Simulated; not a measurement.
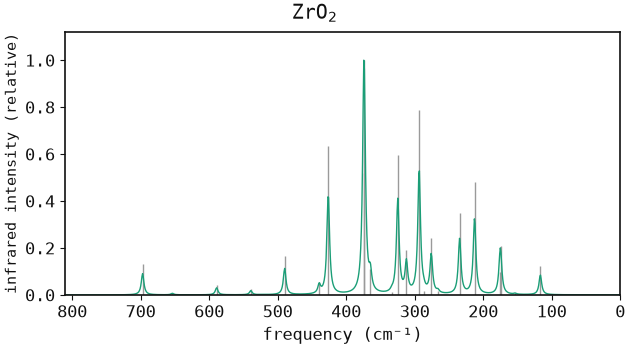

Infrared spectrum of the zone-centre phonons for ZrO₂, space group Pca2_1 (No. 29). Lines are broadened by Lorentzians of 4.6 cm⁻¹ full width; the spectrum is scaled to its strongest line. These are zero-field (TO) frequencies; inactive modes don't show.

The strongest infrared line is at 374.2 cm⁻¹, followed by 293.5 (79 % of it), 426.2 (63 % of it) and 324.7 (59 % of it).

Computed with an electronic-structure code: infrared-active and silent optical phonons at the zone centre of an insulator with atoms at rest in the given cell, intensity summed over the level, zero macroscopic field, imaginary frequencies are negative; PAW. Level: PBE, no spin polarisation.

```csv
setting,value
wave cutoff,420 eV
k mesh,4×6×6
occupations,fixed
pressure,0 GPa
```

Structure:
```
CELL_PARAMETERS angstrom
5.32394 0.00000 0.00000
0.00000 5.09815 0.00000
0.00000 0.00000 5.12800
ATOMIC_POSITIONS crystal
Zr 0.96940 0.23424 0.75008
Zr 0.03060 0.76576 0.25008
Zr 0.46940 0.76576 0.75008
Zr 0.53060 0.23424 0.25008
O 0.63555 0.43498 0.89541
O 0.36445 0.56502 0.39541
O 0.13555 0.56502 0.89541
O 0.86445 0.43498 0.39541
O 0.77403 0.96542 0.99850
O 0.22597 0.03458 0.49850
O 0.27403 0.03458 0.99850
O 0.72597 0.96542 0.49850
```

Caveats: response not fully shown to be converged on the k mesh.

The PBE phonon run behind this took 22 min (wall time) on one thread of Intel Xeon Platinum 8488C (Sapphire Rapids), with a peak memory of 2.2 GiB. Command: `dft run input.yaml --threads 1 --pin off --max-ram 2560MiB --backend cpu --events-out ev --progress --plain --runs-dir out`. The host was shared with other jobs. The program was a development build.
